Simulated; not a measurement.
**A Fermi-surface study of TaGa₃ (space group I4/mmm, No. 139)**

Input file:

```yaml
crystal:
  lattice:
    - [-1.895, 1.895, 4.47]
    - [1.895, -1.895, 4.47]
    - [1.895, 1.895, -4.47]
  atoms:
    - { symbol: Ta, position: [0.0, 0.0, 0.0] }
    - { symbol: Ga, position: [0.5, 0.5, 0.0] }
    - { symbol: Ga, position: [0.75, 0.25, 0.5] }
    - { symbol: Ga, position: [0.25, 0.75, 0.5] }
basis:
  ecutwfc: 420
kpoints:
  mp_grid: { grid: [14, 14, 14] }
hamiltonian:
  xc: pbe
scf:
  occupations: { method: gaussian, width: 0.05 }
output:
  forces: true
  eigenvalues: true
  eigenstates:
    nscf_kmesh: { grid: [24, 24, 24] }
    top_band: c6
    de_dk: true
    localisation: true
  stress: true
checkpoint:
  write: ck
  compress: false
  write_wavefunctions: false
  write_every: 100000
```

Run with:

```sh
dft run input.yaml --threads 1 --pin off --max-ram 3072MiB --backend cpu --events-out ev --progress --plain --runs-dir out
```

The calculation used DFT PBE, scalar-relativistic, plane waves, PAW; levels and slopes on a dense k mesh at the converged density. No spin polarisation. Mesh 24×24×24, interpolated with the band slopes. Unrelaxed database geometry.

Part 1: The sheets

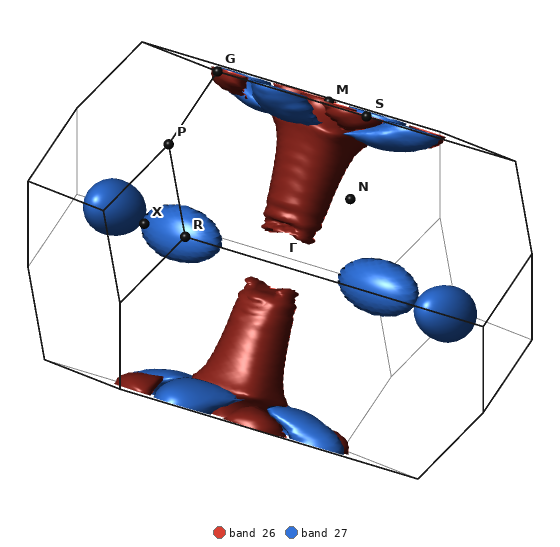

The figure shows the computed Fermi surface of this crystal. Each colour is one band. The brighter face of a sheet looks towards empty states.

**What does each sheet look like, and where are the electron and hole pockets?**

Two bands cross the Fermi level; this is a three-dimensional metal.

Band 26: one hole pocket centred at M (2.1 % of the zone), four hole pockets on the M–S line (each 0.10 % of the zone) and specks under 0.04 % of the zone, which the mesh doesn't resolve and which may come from the interpolation.
Band 27: four electron pockets on the G–M line (each 0.34 % of the zone) and four electron pockets on the Γ–X line (each 0.28 % of the zone).
A pocket cut by a face of the zone is counted once with the part on the opposite face.

**How large are the density of states and the plasma frequency?**

The density of states at the Fermi level is 0.86 states/eV per primitive cell. The intraband plasma frequencies along the cartesian axes x, y and z of the cell as given are 2.5, 2.5 and 2.7 eV.

Part 2: Speeds

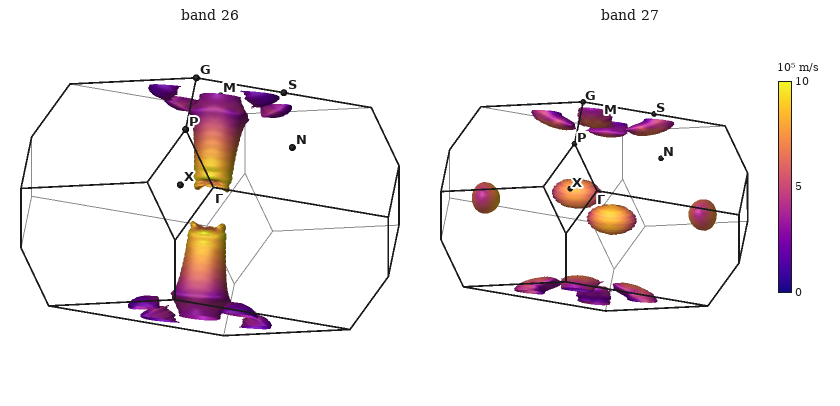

Fermi surface of this crystal, coloured by the Fermi speed.

**Give the range and mean of the Fermi speed for each band.**

Band 26: 2.0 to 9.3 × 10⁵ m/s over most of the sheet, 4.4 × 10⁵ m/s on average over states. Band 27: 2.5 to 8.5 × 10⁵ m/s over most of the sheet, 4.7 × 10⁵ m/s on average over states.

Part 3: Cuts and bands

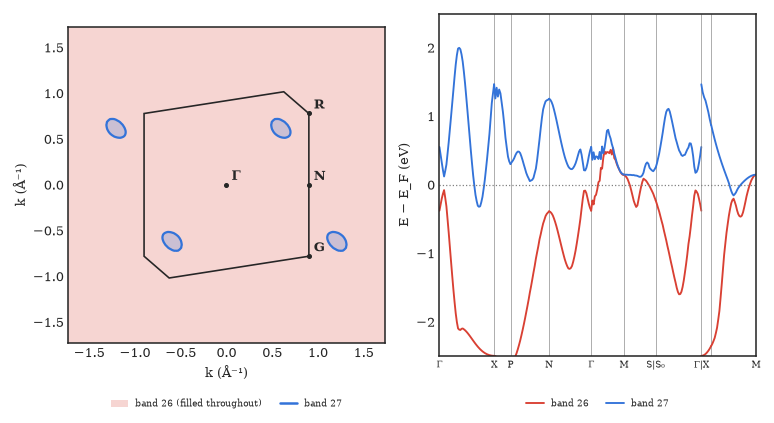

This crystal: cut through the Fermi surface in the plane through Γ, N and R, filled states shaded, and the bands that cross the Fermi level.

**Give each band's level at the labelled points, in eV from the Fermi level.**

| band | Γ | M | X | P | N |
| --- | --- | --- | --- | --- | --- |
| band 26 | −0.38 | +0.15 | −2.49 | below | −0.39 |
| band 27 | +0.55 | +0.15 | +1.47 | +0.30 | +1.26 |

Negative values are filled states; "above" and "below" lie outside the plotted window.

Spin-orbit coupling is left out; with Ta it can split, shift or remove sheets. Necks and pockets thinner than about two mesh steps aren't resolved, so separate pockets may in truth be joined.

The run (self-consistency and the dense mesh) took 2.3 min on 1 thread of Arm Neoverse V1, with other jobs on the host, peak memory 1.1 GiB.
